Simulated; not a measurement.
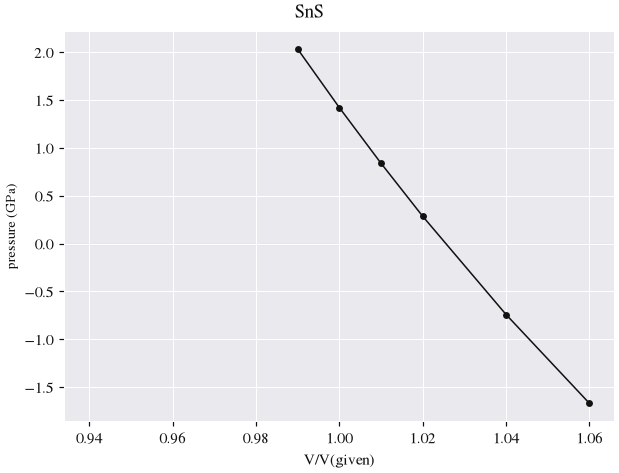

Plotted: pressure against V/V(given) for SnS, space group Fm-3m (No. 225).

Cell as given: a = 4.101 Å, b = 4.101 Å, c = 4.101 Å, α = 60.00°, β = 60.00°, γ = 60.00°; 2 atoms.

Method: periodic Kohn-Sham DFT of a crystal at fixed atoms, scaled to the stated factor times the given cell; pressure positive in compression. Level: PBE.

| setting | value |
| --- | --- |
| method | all-electron PAW |
| relativity | scalar |
| k mesh | 9×9×9 |
| occupations | Fermi–Dirac |
| smearing width | 0.03 eV |
| nucleus | Gaussian |

V(given) is 24.39 Å³/atom.

The points at V/V(given) 0.94, 0.96 and 0.98 are left out of the plot. What values does the calculation give there?

| V/V(given) | pressure (GPa) |
| --- | --- |
| 0.94 | 5.605 |
| 0.96 | 4.068 |
| 0.98 | 2.678 |

Cost: 9 timed runs behind this (inputs of 2 atoms) took 3.3 to 6.6 s of wall time each (median 3.4 s), on one thread of Intel Xeon Platinum 8488C (Sapphire Rapids). The hosts were shared, and the program was a development build.
